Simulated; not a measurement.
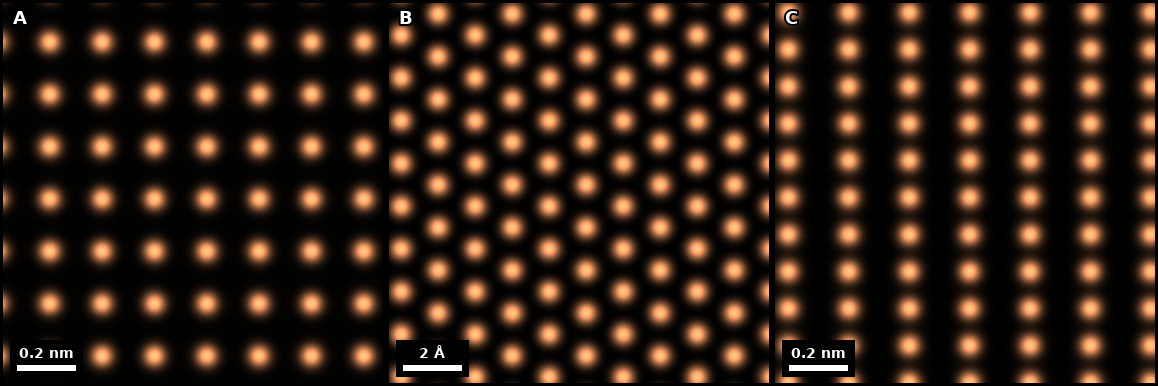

Three views of Fe (Fm-3m, No. 225) along different zone axes. Simulated incoherent Z contrast: every atom adds Z^1.7 spread by a probe of 0.59 Å full width; channelling and multiple scattering are left out. The probe carries 25 % of its weight in a tail 2.5 times as wide. Structure: a calculation's starting geometry.

```
CELL_PARAMETERS angstrom
3.58100 0.00000 0.00000
0.00000 3.58100 0.00000
0.00000 0.00000 3.58100
ATOMIC_POSITIONS crystal
Fe 0.00000 0.00000 0.00000
Fe 0.00000 0.50000 0.50000
Fe 0.50000 0.00000 0.50000
Fe 0.50000 0.50000 0.00000
```

Question: Match the panels to the zone axes [001], [111] and [211].

Answer: A is [001]: projected cell 1.79 × 1.79 Å, 90°, plane group p4mm. B is [111]: projected cell 1.46 × 1.46 Å, 120°, plane group p6mm. C is [211]: projected cell 1.27 × 2.07 Å, 90°, plane group p2mm.

The calculation behind this took 1.5 s on 2 threads of Intel Xeon 6975P-C (Granite Rapids), with a peak memory of 0.39 GiB. The host was shared, and the program was a development build.
